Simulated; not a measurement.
```
Hf O
1.0
     0.00000   -4.83820    0.00000
     0.00000    0.00000   -3.22035
     9.67641    0.00000    0.00000
Hf O
4 8
Cartesian
  4.8382 0.0000 0.0000
  0.0000 0.0000 0.0000
  2.4191 -2.4191 -1.6102
  7.2573 -2.4191 -1.6102
  0.9431 -0.9431 -1.6102
  5.7813 -0.9431 -1.6102
  1.4760 -3.3622 0.0000
  6.3142 -3.3622 0.0000
  3.3622 -1.4760 0.0000
  8.2004 -1.4760 0.0000
  3.8951 -3.8951 -1.6102
  8.7333 -3.8951 -1.6102
```

Space group P4₂/mnm; a cell that goes back to a database of computed crystals (as listed there, or changed since), not necessarily the ambient phase.

Computed with an electronic-structure code, DFT r2SCAN, scalar-relativistic, plane waves, PAW.

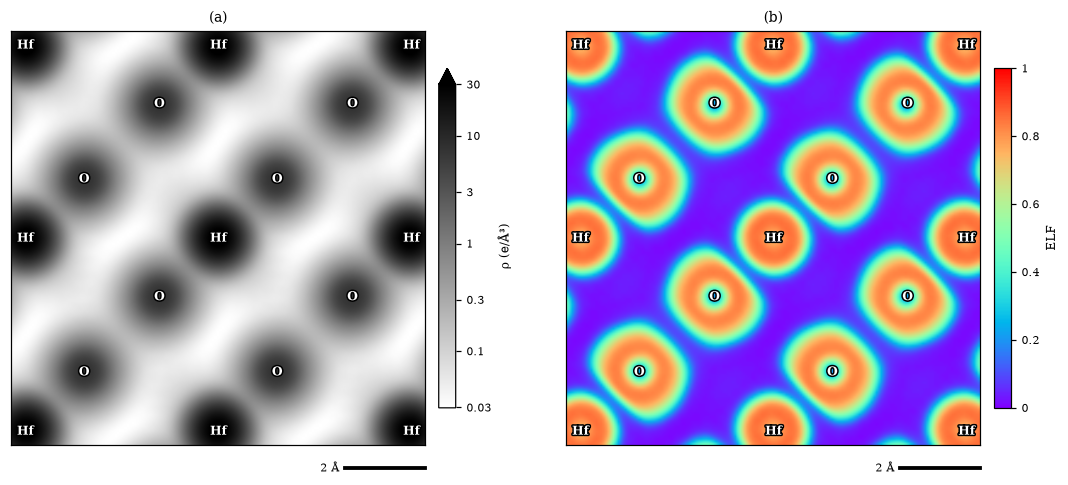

HfO₂. (a) valence electron density; (b) electron localisation function on the (010) plane of the calculation cell.

The density is the valence pseudo-density of a PAW calculation; it isn't the true density close to the nuclei.

Q: Describe what can be read from this map.

A: The section cuts through Hf and O sites.
Hf–O (2.09 Å): the density is about 0.74 e/Å³ at the midpoint; the ELF peaks at about 0.85 in the valence shell of O, 0.6 Å from its nucleus, and drops to about 0.15 between the two atoms; no localised pair shows between them.
Between the atoms the lowest density in this plane is 0.03 e/Å³.
The features right at Hf lie inside the PAW spheres, where the map follows smoothed inner orbitals and isn't to be read closely.

Q: Metal or insulator at this level of theory?

A: It is gapped, with a Kohn–Sham gap of 4.5 eV on the k-point mesh (the band edges may lie off the mesh, which would make the gap smaller).

Time and hardware: the r2SCAN single point behind this (12 atoms in its input) took 32 s (wall time) on 2 threads of Arm Neoverse V1, with a peak memory of 0.88 GiB. Launch command: `dft run input.yaml --threads 2 --pin off --max-ram 5120MiB --backend cpu --events-out ev --progress --plain --runs-dir out`. The host was shared with other jobs. The program was a development build.
